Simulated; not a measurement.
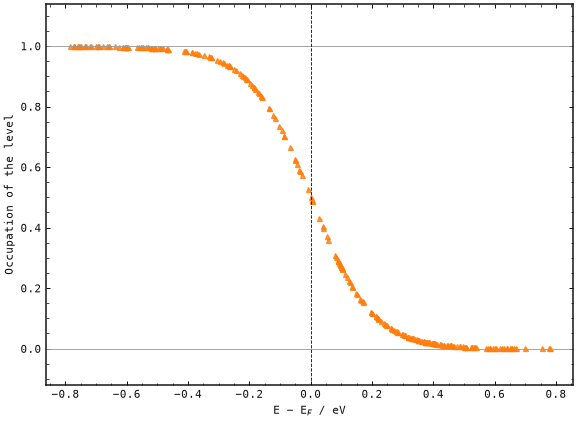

Occupations of the one-electron levels of the k mesh against their energy, from a run on Zr3Sn, space group I4/mmm (No. 139), 4 atoms in the cell, with the program.

Question: Name the smearing function and its width.

Answer: Fermi-Dirac smearing with a width of 0.1 eV. The occupations stay between 0 and 1 and have long exponential tails; the slope at the Fermi level is 1/(4 × width).

Timing: the run behind this (4 atoms in its input) needed 9.7 s (wall time) on one thread of Arm Neoverse V2. The host was shared with other jobs. The program was a development build.
